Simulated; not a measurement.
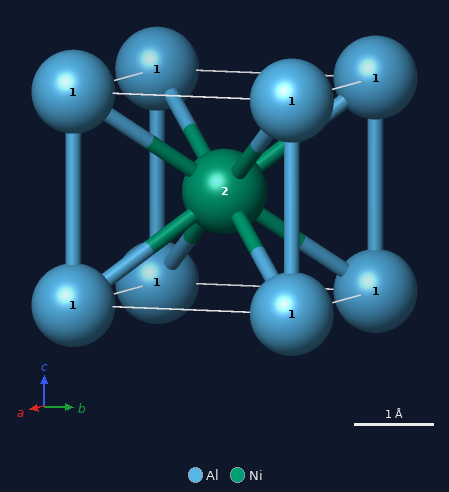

Figure 1. The structure as given in the input (ball-and-stick view of the cell of the calculation, seen slightly off an axis; atoms are numbered from 1 in the order of the input).

**Run report: AlNi, geometry relaxation**

System: AlNi (P4/mmm, 2 atoms in the cell).
Method: DFT PBEsol, scalar-relativistic, plane waves, PAW, no spin polarisation.

The structure derives from an entry of the Crystallography Open Database. It belongs to a series of runs on one base structure; here: film's bulk on the substrate's plane, third vector and atoms relaxed. Figures and captions count atoms from 1; the log counts them from 0 in places.

The program's output
```
Engine: dft, aarch64-unknown-linux-gnu
Pseudopotentials: kind: paw
Pseudopotential: Al, paw, valence charge 3, recommended cutoff 420 eV (normal), Al.paw
Pseudopotential: Ni, paw, valence charge 18, recommended cutoff 420 eV (normal), Ni.paw
Functional definition: PBEsol
  exchange = pbesol_x
  correlation = pbesol_c
Crystal: 2 atoms, lattice volume = 24.193 Å³
Basis set: ecut = 420 eV, 461 PW (Γ), exchange–correlation on 40×40×40 points (8 copies of the dense FFT grid, shifted against one another)
Bands: 15, of which v1, the nominal top of the filled ones, is band 11 counted from 1 (10 counted from 0)
Symmetry: 16 space group operations
Space group: P4/mmm (ITA 123), of the structure as read, at distance tolerance 2.9e-5 Å
k-points: 196 of 1872
Non-local potential: Al, projectors of the file, l = 0: 2, l = 1: 2, l = 2: 1
Non-local potential: Ni, projectors of the file, l = 0: 3, l = 1: 2, l = 2: 3, l = 3: 1
PAW form: soft (Blöchl's): semilocal exchange-correlation on the pseudo side does not see the compensation charge
PAW frozen core: Al, regenerated for the run's functional, and the local potential with it (the file was generated under x = pbe(κ = 0.804, μ = 0.2195149727645171), c = pbe(β = 0.06672455060314922))
PAW frozen core: Ni, regenerated for the run's functional, and the local potential with it (the file was generated under x = pbe(κ = 0.804, μ = 0.2195149727645171), c = pbe(β = 0.06672455060314922))
PAW one-centre angular grid: Al, 110 points (default); XC on 64 Gauss nodes
PAW one-centre angular grid: Ni, 590 points (default); XC on 64 Gauss nodes
Initial density: superposition of atomic densities (neutral atoms: chi_scale 0, normalization atom), corrected by the library's trained network
Initial wavefunctions: pseudopotential atomic-orbital guess
Functional: x = pbesol(κ = 0.804, μ = 0.12345679012345678), c = pbesol(β = 0.046)
SCF iter   1: F=—  HF=-6330.826466 eV  |F-HF|=—  |Δ(HF+E_count)|=         —  Δρ=1.84e-2  dr2=4.72e-2  ethr=1.77e-3  ⟨swp⟩=4.7  Hψ=13380  notcnv=0
preconditioner: auto → none  [metal: Δε(μ)=0.018 eV  Ē_g=9.509 eV  σ=0.100 eV  W_gap=0.10  n_scr=6 (ndim 8)  ℏωp=27.2 eV  f_vac=0.000  D(μ)=1.06/eV (n_scr^D=6)  sad-step TF]
SCF iter   2: F=—  HF=-6330.820646 eV  |F-HF|=—  |Δ(HF+E_count)|=   5.82e-3  Δρ=5.99e-3  dr2=5.74e-3  ethr=2.25e-4  ⟨swp⟩=2.0  Hψ=5095  notcnv=0  defer=38
SCF iter   3: F=—  HF=-6330.819991 eV  |F-HF|=—  |Δ(HF+E_count)|=   6.55e-4  Δρ=9.35e-4  dr2=1.47e-4  ethr=2.73e-5  ⟨swp⟩=1.0  Hψ=2883  notcnv=0  defer=38
SCF iter   4: F=—  HF=-6330.819969 eV  |F-HF|=—  |Δ(HF+E_count)|=   2.22e-5  Δρ=6.70e-5  dr2=3.03e-7  ethr=6.99e-7  ⟨swp⟩=1.4  Hψ=3194  notcnv=0  defer=38
SCF iter   5: F=—  HF=-6330.819930 eV  |F-HF|=—  |Δ(HF+E_count)|=   3.89e-5  Δρ=1.22e-5  dr2=2.50e-8  ethr=1.44e-9  ⟨swp⟩=2.0  Hψ=4710  notcnv=0  defer=38
SCF iter   6: F=-6330.819930 eV  HF=-6330.819930 eV  |F-HF|=1.50e-10  |Δ(HF+E_count)|=   1.67e-9  Δρ=8.61e-7  dr2=1.24e-10  ethr=1.19e-10  ⟨swp⟩=3.6  Hψ=10008  notcnv=0
SCF 1 converged in 6 iterations: F = -6330.819930 eV  dr2 = 1.24e-10
  greatest PAW one-centre occupation: 1.001 electrons in one spin orbital (limit 2), on the Ni atom at site 1 (counted from 0), in its partial waves of l = 1
relax step   1: F+E_penalty+E_count = -6330.81992993 eV  Δ(F+E_penalty+E_count) = +0.000e0 eV  max|allowed force component| = 2.288e-29 eV/Å  Δτ_max = 0.0000 Å  P = -4.585 GPa  Ω = 24.193 Å³  fix = [a, b, gamma]  reactions: a -7.053, b -7.053 GPa  (6 SCF iters, dr2 threshold 1.00e-7 eV, accepted)
Crystal: 2 atoms, lattice volume = 24.212 Å³
Initial density: handed on by an earlier stage of this run
Initial wavefunctions: those handed on with the density
iter 1 solved again at ethr=1.72e-8 eV; its pass at ethr=3.10e-3 eV (dr2=3.61e-6 eV) is discarded
SCF iter   1: F=—  HF=-6330.819998 eV  |F-HF|=—  |Δ(HF+E_count)|=         —  Δρ=1.62e-4  dr2=3.24e-6  ethr=1.72e-8  ⟨swp⟩=2.0  Hψ=16635  notcnv=0
preconditioner: auto → none  [metal: Δε(μ)=0.023 eV  Ē_g=9.546 eV  σ=0.100 eV  W_gap=0.13  n_scr=6 (ndim 8)  ℏωp=27.2 eV  f_vac=0.000  D(μ)=1.12/eV (n_scr^D=6)]
iter 2 did not close the SCF: its close was put off for the readings that it lacked (scf_convergence_deferred on its scf_iter line)
SCF iter   2: F=-6330.819953 eV  HF=-6330.819953 eV  |F-HF|=1.18e-7  |Δ(HF+E_count)|=   4.54e-5  Δρ=4.31e-5  dr2=1.65e-7  ethr=1.54e-8  ⟨swp⟩=1.4  Hψ=3331  notcnv=0
iter 3 did not close the SCF: its close was put off for the readings that it lacked (scf_convergence_deferred on its scf_iter line)
SCF iter   3: F=-6330.819953 eV  HF=-6330.819953 eV  |F-HF|=1.98e-8  |Δ(HF+E_count)|=   6.81e-8  Δρ=1.40e-5  dr2=2.12e-8  ethr=7.85e-10  ⟨swp⟩=1.9  Hψ=4317  notcnv=0
iter 4 did not close the SCF: its close was put off for the readings that it lacked (scf_convergence_deferred on its scf_iter line)
SCF iter   4: F=-6330.819953 eV  HF=-6330.819953 eV  |F-HF|=1.10e-10  |Δ(HF+E_count)|=   4.58e-9  Δρ=1.28e-6  dr2=2.01e-10  ethr=1.01e-10  ⟨swp⟩=2.2  Hψ=3926  notcnv=0
iter 5 did not close the SCF: its close was put off for the readings that it lacked (scf_convergence_deferred on its scf_iter line)
SCF iter   5: F=-6330.819953 eV  HF=-6330.819953 eV  |F-HF|=1.82e-12  |Δ(HF+E_count)|=  1.91e-11  Δρ=1.76e-7  dr2=4.13e-12  ethr=1.00e-12  ⟨swp⟩=1.4  Hψ=3336  notcnv=0
SCF iter   6: F=-6330.819953 eV  HF=-6330.819953 eV  |F-HF|=9.09e-13  |Δ(HF+E_count)|=    0.00e0  Δρ=2.32e-8  dr2=1.03e-13  ethr=1.00e-12  ⟨swp⟩=1.2  Hψ=6701  notcnv=0
SCF 2 converged in 6 iterations: F = -6330.819953 eV  dr2 = 1.03e-13
relax step   2: F+E_penalty+E_count = -6330.81995268 eV  Δ(F+E_penalty+E_count) = -2.275e-5 eV  max|allowed force component| = 2.228e-28 eV/Å  Δτ_max = 0.0000 Å  P = -4.714 GPa  Ω = 24.212 Å³  energy of the carried Pulay correction = -6.998e-6 eV  fix = [a, b, gamma]  reactions: a -7.145, b -7.145 GPa  (6 SCF iters, dr2 threshold 2.00e-7 eV, accepted)
Crystal: 2 atoms, lattice volume = 24.226 Å³
iter 1 solved again at ethr=9.10e-9 eV; its pass at ethr=3.10e-3 eV (dr2=1.91e-6 eV) is discarded
SCF iter   1: F=—  HF=-6330.819999 eV  |F-HF|=—  |Δ(HF+E_count)|=         —  Δρ=1.18e-4  dr2=1.70e-6  ethr=9.10e-9  ⟨swp⟩=2.0  Hψ=16633  notcnv=0
preconditioner: auto → none  [metal: Δε(μ)=0.021 eV  Ē_g=9.541 eV  σ=0.100 eV  W_gap=0.12  n_scr=6 (ndim 8)  ℏωp=27.2 eV  f_vac=0.000  D(μ)=1.12/eV (n_scr^D=6)]
SCF iter   2: F=—  HF=-6330.819954 eV  |F-HF|=—  |Δ(HF+E_count)|=   4.51e-5  Δρ=3.21e-5  dr2=9.57e-8  ethr=8.12e-9  ⟨swp⟩=2.0  Hψ=4190  notcnv=0
iter 3 did not close the SCF: its close was put off for the readings that it lacked (scf_convergence_deferred on its scf_iter line)
SCF iter   3: F=-6330.819954 eV  HF=-6330.819954 eV  |F-HF|=6.06e-9  |Δ(HF+E_count)|=   3.36e-8  Δρ=8.41e-6  dr2=6.96e-9  ethr=4.56e-10  ⟨swp⟩=1.0  Hψ=2978  notcnv=0
iter 4 did not close the SCF: its close was put off for the readings that it lacked (scf_convergence_deferred on its scf_iter line)
SCF iter   4: F=-6330.819954 eV  HF=-6330.819954 eV  |F-HF|=7.55e-11  |Δ(HF+E_count)|=   1.69e-9  Δρ=9.62e-7  dr2=1.17e-10  ethr=3.31e-11  ⟨swp⟩=2.2  Hψ=4131  notcnv=0
iter 5 did not close the SCF: its close was put off for the readings that it lacked (scf_convergence_deferred on its scf_iter line)
SCF iter   5: F=-6330.819954 eV  HF=-6330.819954 eV  |F-HF|=3.64e-12  |Δ(HF+E_count)|=  1.09e-11  Δρ=8.81e-8  dr2=1.13e-12  ethr=1.00e-12  ⟨swp⟩=1.0  Hψ=2967  notcnv=0
SCF iter   6: F=-6330.819954 eV  HF=-6330.819954 eV  |F-HF|=2.73e-12  |Δ(HF+E_count)|=  3.64e-12  Δρ=1.88e-8  dr2=7.63e-14  ethr=1.00e-12  ⟨swp⟩=1.6  Hψ=6836  notcnv=0
SCF 3 converged in 6 iterations: F = -6330.819954 eV  dr2 = 7.63e-14
relax step   3: F+E_penalty+E_count = -6330.81995406 eV  Δ(F+E_penalty+E_count) = -1.373e-6 eV  max|allowed force component| = 1.156e-28 eV/Å  Δτ_max = 0.0000 Å  P = -4.807 GPa  Ω = 24.226 Å³  energy of the carried Pulay correction = -1.205e-5 eV  fix = [a, b, gamma]  reactions: a -7.211, b -7.211 GPa  (6 SCF iters, dr2 threshold 5.42e-8 eV, accepted)
Initial wavefunctions: pseudopotential atomic-orbital guess (no wavefunctions were taken with the density)
iter 1 solved again at ethr=7.13e-9 eV; its pass at ethr=3.10e-3 eV (dr2=1.50e-6 eV) is discarded
SCF iter   1: F=—  HF=-6330.820011 eV  |F-HF|=—  |Δ(HF+E_count)|=         —  Δρ=3.78e-6  dr2=1.92e-9  ethr=7.13e-9  ⟨swp⟩=3.2  Hψ=22734  notcnv=0
SCF iter   2: F=—  HF=-6330.819966 eV  |F-HF|=—  |Δ(HF+E_count)|=   4.48e-5  Δρ=1.74e-6  dr2=5.50e-10  ethr=9.15e-12  ⟨swp⟩=2.1  Hψ=5028  notcnv=0
SCF iter   3: F=—  HF=-6330.819966 eV  |F-HF|=—  |Δ(HF+E_count)|=  2.00e-11  Δρ=1.11e-6  dr2=1.95e-10  ethr=2.62e-12  ⟨swp⟩=1.0  Hψ=2940  notcnv=0
iter 4 did not close the SCF: its close was put off for the readings that it lacked (scf_convergence_deferred on its scf_iter line)
SCF iter   4: F=-6330.819966 eV  HF=-6330.819966 eV  |F-HF|=6.37e-12  |Δ(HF+E_count)|=  2.00e-11  Δρ=2.23e-7  dr2=1.26e-11  ethr=1.00e-12  ⟨swp⟩=2.3  Hψ=3856  notcnv=0
iter 5 did not close the SCF: its close was put off for the readings that it lacked (scf_convergence_deferred on its scf_iter line)
SCF iter   5: F=-6330.819966 eV  HF=-6330.819966 eV  |F-HF|=2.73e-12  |Δ(HF+E_count)|=  2.73e-12  Δρ=1.19e-7  dr2=2.69e-12  ethr=1.00e-12  ⟨swp⟩=1.0  Hψ=2940  notcnv=0
iter 6 did not close the SCF: its close was put off for the readings that it lacked (scf_convergence_deferred on its scf_iter line)
SCF iter   6: F=-6330.819966 eV  HF=-6330.819966 eV  |F-HF|=0.00e0  |Δ(HF+E_count)|=  9.09e-13  Δρ=6.79e-8  dr2=1.02e-12  ethr=1.00e-12  ⟨swp⟩=1.0  Hψ=2940  notcnv=0
iter 7 did not close the SCF: its close was put off for the readings that it lacked (scf_convergence_deferred on its scf_iter line)
SCF iter   7: F=-6330.819966 eV  HF=-6330.819966 eV  |F-HF|=9.09e-13  |Δ(HF+E_count)|=  9.09e-13  Δρ=3.03e-8  dr2=1.95e-13  ethr=1.00e-12  ⟨swp⟩=1.0  Hψ=2940  notcnv=0
SCF iter   8: F=-6330.819966 eV  HF=-6330.819966 eV  |F-HF|=1.82e-12  |Δ(HF+E_count)|=  1.82e-12  Δρ=1.12e-8  dr2=2.66e-14  ethr=1.00e-12  ⟨swp⟩=1.6  Hψ=6811  notcnv=0
SCF 4 converged in 8 iterations: F = -6330.819966 eV  dr2 = 2.66e-14
relax step   4: F+E_penalty+E_count = -6330.81996646 eV  Δ(F+E_penalty+E_count) = -1.240e-5 eV  max|allowed force component| = 1.029e-28 eV/Å  Δτ_max = 0.0000 Å  P = -4.806 GPa  Ω = 24.226 Å³  fix = [a, b, gamma]  reactions: a -7.211, b -7.211 GPa  stress off target by 3.13e-3 GPa on what of the cell is left free  SCF on the basis re-selected at this cell (its energy is not comparable with the rows above)  (8 SCF iters)
```

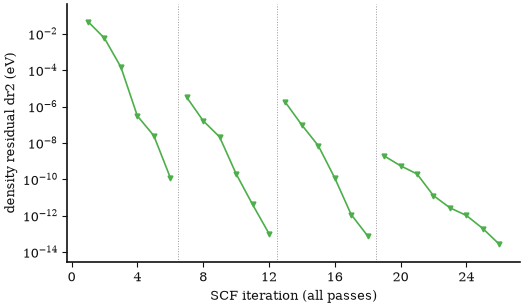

Figure 2. Convergence of the self-consistent field: density residual dr2 against the SCF iteration. The dotted lines part the SCF passes of the relaxation: geometry steps, rejected trials and re-solves on a re-selected basis. The passes take 6, 6, 6 and 8 iterations.

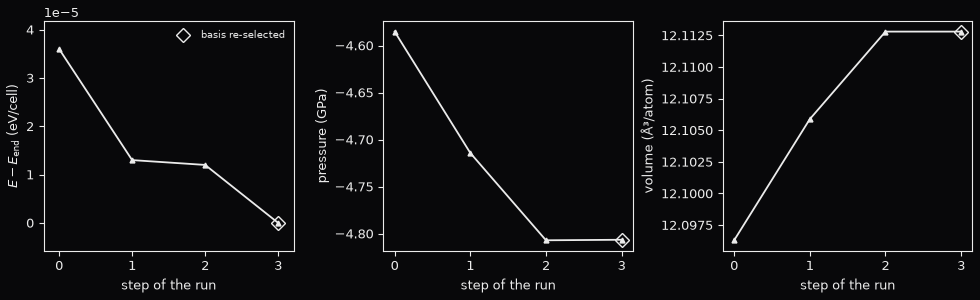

Figure 3. Progress of the relaxation, step by step (the first geometry is step 0 here and step 1 in the log). The energy falls by next to nothing (0.0 meV per cell of the calculation) in 2 geometry steps. All forces vanish by symmetry, so only the cell relaxes. Pressure: −4.59 GPa at the start and −4.81 GPa at the end. No atom moves by more than 0.005 Å relative to the cell. A last SCF at the same geometry on a re-selected plane-wave basis shifts the energy by next to nothing (0.0 meV per cell of the calculation).

```
basis re-selected at this cell: Δ(F+E_penalty+E_count) = -1.240e-5 eV, ΔP = +0.001 GPa vs the last step (what re-selecting the basis moved, of the pressure what is left beyond the Pulay correction that the steps carried, after the strain that the cell walked since its last selection, with what the two solves' SCF thresholds leave and, on support functions, any second-order correction that the steps lacked; it is no measure of the basis error at this ecutwfc). This SCF's stress stands 3.13e-3 GPa from its target on what of the cell is left free (relax.cell.stress_tol is 1.00e-1 GPa) and its largest allowed force component is 1.03e-28 eV/Å (relax.f_tol is 1.00e-2 eV/Å): within both
SCF converged after 8 iterations
Free energy (F): -6330.819966 eV
Harris-Foulkes:  -6330.819966 eV  (|F-HF|=1.82e-12)
Internal energy: -6330.814344 eV  (E = F + TS)
E sigma→0 (E₀):  -6330.817155 eV
Entropy (-TS):   -0.005622 eV (-2.811 meV/atom)
Fermi energy:    13.631345 eV
--- Per-component energies (eV) ---
  E_band       = -341.467889
  E_kinetic    = 310.846611
  E_local      = -4472.346447  (includes V_loc(G=0)·N_el)
  E_nonlocal   = 648.703131
  E_hartree    = 1922.329248
  E_xc         = -125.338326
  E_vxc        = -140.402211  (∫ρ·V_xc dr)
  E_paw        = -2052.793779  (= ΣΔE_a)
  E_vpaw       = -532.928019  (= ΣTr[D̂ρ^β])
  E_aug_tail   = 0.000538  (compensation charges beyond the density's cutoff)
  E_ewald      = -2562.431749
  E_core_change = 0.216428  (= ΣΔE_core)
  E_smearing   = -0.005622  (= −TS)
  E_closure    = -0.000000  (closes the sum)
  Σ components = -6330.819966   (vs F -6330.819966, Δ=0.00e0)
--- Forces (eV/Å), atoms counted from 1 ---
  atom   1  Al    -0.00000000     0.00000000     0.00000000
  atom   2  Ni     0.00000000    -0.00000000    -0.00000000
  max |Σ_I F_I| component: 1.98e-28 eV/Å
--- Stress (GPa, compression-positive) ---
       -7.211288      -0.000000      -0.000000
       -0.000000      -7.211288      -0.000000
       -0.000000      -0.000000       0.003128
  P = ⅓ Tr σ = -4.8065 GPa (-48.065 kbar)
--- Band table (eV; the first three rows and the last of 196) ---
  k-point 0: bands = ["-89.3520", "-49.8978", "-49.8977", "-49.8977", "2.5625", "10.4153", "10.4318", "11.9681", "12.2130", "12.2130", "18.0712", "18.0712", "21.1709", "21.3526", "21.6760"]
  k-point 1: bands = ["-89.3518", "-49.9002", "-49.8975", "-49.8975", "2.6832", "10.4483", "10.4498", "11.9762", "12.1447", "12.1447", "18.2373", "18.2373", "19.5288", "21.3741", "22.8003"]
  k-point 2: bands = ["-89.3513", "-49.9069", "-49.8969", "-49.8969", "3.0430", "10.4736", "10.5410", "11.9671", "11.9671", "11.9987", "17.5381", "18.7099", "18.7099", "21.4383", "23.6214"]
  k-point 195: bands = ["-89.3472", "-49.9366", "-49.9081", "-49.9081", "9.5818", "9.6000", "9.6000", "12.5807", "12.7024", "15.4423", "15.4423", "15.6576", "16.9673", "17.8286", "18.5324"]
--- Relaxed structure (3 steps of the walk, 3 accepted, 1 SCFs on fresh bases) ---
  F+E_penalty+E_count = -6330.81996646 eV   max|allowed force component| = 1.029e-28 eV/Å   (the final SCF, on the basis selected at the relaxed cell)
  cell:  # Å, volume = 24.2256 Å³
    - [2.9764078219, 0.0, 0.0]
    - [0.0, 2.9764078219, 0.0]
    - [0.0, 0.0, 2.734574001554913]
  atoms:
    - { symbol: Al, position: [1.7377239537151572e-37, 1.5797490531119782e-38, 0.0] }
    - { symbol: Ni, position: [0.49999999999999994, 0.49999999999999994, 0.5] }
```

Trajectory as extended XYZ (Å, eV, eV/Å), 4 frames, from step=1 to step=4
```
2
Lattice="2.9764 0.0000 0.0000 0.0000 2.9764 0.0000 0.0000 0.0000 2.7308" Properties=species:S:1:pos:R:3:forces:R:3 step=1 energy=-6330.81993 pressure_GPa=-4.59
Al    0.0000    0.0000    0.0000    0.0000   0.0000   0.0000
Ni    1.4882    1.4882    1.3654    0.0000   0.0000   0.0000
2
Lattice="2.9764 0.0000 0.0000 0.0000 2.9764 0.0000 0.0000 0.0000 2.7330" Properties=species:S:1:pos:R:3:forces:R:3 step=2 energy=-6330.81995 pressure_GPa=-4.71
Al    0.0000    0.0000    0.0000    0.0000   0.0000   0.0000
Ni    1.4882    1.4882    1.3665    0.0000   0.0000   0.0000
2
Lattice="2.9764 0.0000 0.0000 0.0000 2.9764 0.0000 0.0000 0.0000 2.7346" Properties=species:S:1:pos:R:3:forces:R:3 step=3 energy=-6330.81995 pressure_GPa=-4.81
Al    0.0000    0.0000    0.0000    0.0000   0.0000   0.0000
Ni    1.4882    1.4882    1.3673    0.0000   0.0000   0.0000
2
Lattice="2.9764 0.0000 0.0000 0.0000 2.9764 0.0000 0.0000 0.0000 2.7346" Properties=species:S:1:pos:R:3:forces:R:3 step=4 energy=-6330.81997 pressure_GPa=-4.81
Al    0.0000    0.0000    0.0000    0.0000   0.0000   0.0000
Ni    1.4882    1.4882    1.3673    0.0000   0.0000   0.0000
```

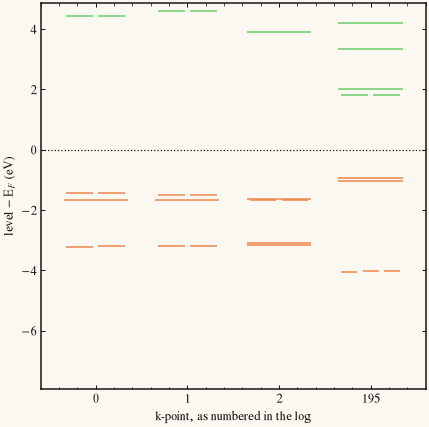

Figure 4. Kohn–Sham levels near the Fermi level (dotted) at the few k-points that the log prints; levels within 0.02 eV of each other stand side by side. The system is metallic on the full mesh.

The run was set up as follows.

The input
```yaml
crystal:
  lattice:
    - [2.9764078219, 0.0, 0.0]
    - [0.0, 2.9764078219, 0.0]
    - [0.0, 0.0, 2.7308479865]
  atoms:
    - { symbol: Al, position: [0.0, 0.0, 0.0] }
    - { symbol: Ni, position: [0.5, 0.5, 0.5] }
basis:
  ecutwfc: 420
kpoints:
  mp_grid: { grid: [12, 12, 13] }
hamiltonian:
  xc: pbesol
scf:
  occupations: { method: gaussian, width: 0.1 }
output:
  forces: true
  stress: true
  eigenvalues: true
relax:
  adjacent_minimum: "off"
  f_tol: 0.01
  max_steps: 50
  cell: { fix: [a, b, gamma], stress_tol: 0.1 }
```

Run as:
```bash
dft run input.yaml --threads 4 --pin off --max-ram 10240MiB --backend cpu --events-out ev --progress --plain --runs-dir out
```

Key numbers

| quantity | value |
| --- | --- |
| outcome | converged |
| space group (tolerance 0.01 Å) | P4/mmm (123) |
| electrons treated | 21 |
| free energy | −6330.8200 eV |
| Fermi energy | 13.631 eV |
| gap on the k-point mesh | none (metallic) |
| pressure | −4.81 GPa |
| final volume | 24.23 Å³ |
| largest force (length of the vector) at the end | under 0.001 eV/Å |
| final cell | a = 2.976 Å, b = 2.976 Å, c = 2.735 Å, α = 90.00°, β = 90.00°, γ = 90.00° |
| hardware | 4 threads of Arm Neoverse V2, 24 GiB of memory available, shared host |
| wall time | 3.6 s (CPU time 13 s) |
| peak memory | 0.37 GiB |

The run has no spin polarisation, so a magnetic state may lie lower.
